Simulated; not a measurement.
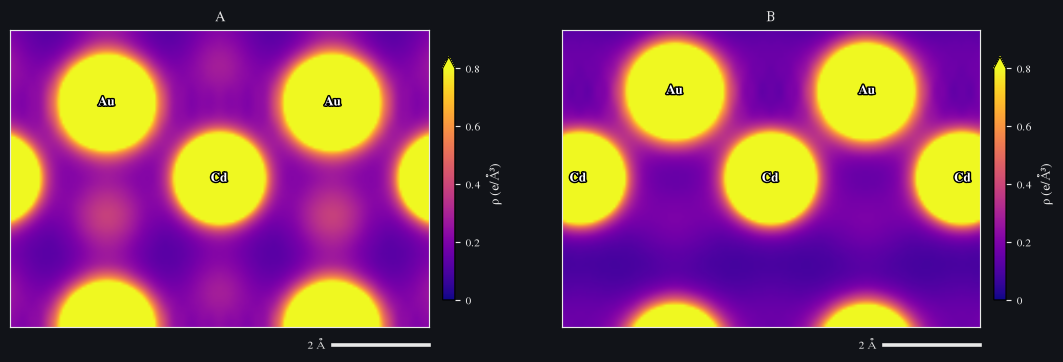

CdAu. The valence electron density of two cells that differ in size and shape, on the (110) plane of each (indices in the axes of the calculation cell), at one length scale and on one colour scale; one has 15.4 and the other 17.3 Å³ an atom.

Method: DFT PBEsol, scalar-relativistic, plane waves, PAW.

In a PAW calculation such maps are meaningful between the atoms, not at the nuclei.

The larger cell:

```cif
data_structure
_symmetry_space_group_name_H-M 'P 1'
_symmetry_Int_Tables_number 1
_cell_length_a 3.1600
_cell_length_b 3.1600
_cell_length_c 4.0021
_cell_angle_alpha 90.000
_cell_angle_beta 90.000
_cell_angle_gamma 120.000
_cell_volume 34.61
loop_
_atom_site_label
_atom_site_type_symbol
_atom_site_fract_x
_atom_site_fract_y
_atom_site_fract_z
_atom_site_occupancy
Cd1 Cd 0.00000 0.00000 0.00000 1
Au1 Au 0.33333 0.66667 0.50000 1
```

The smaller cell: a = 2.745 Å, b = 2.745 Å, c = 4.707 Å, α = 90.00°, β = 90.00°, γ = 120.00°.

### Which is the denser cell? Describe the effect of the change.

Panel A is the smaller cell, by 11 % in volume. From the larger cell to the smaller, Cd–Au goes from 2.71 to 2.84 Å, and the density at its midpoint from 0.35 to 0.29 e/Å³; the pressure goes from 14 to 33 GPa.

Time and hardware: of two timed runs behind this (PBEsol single point; inputs of 2 atoms), the shorter needed 8.2 s of wall time and the longer 14 s, on one thread of Intel Xeon Gold 6455B (Sapphire Rapids). Launch command: `dft run input.yaml --threads 1 --pin off --max-ram 2048MiB --backend cpu --events-out ev --progress --plain --runs-dir out`. The hosts were shared with other jobs. The program was a development build.
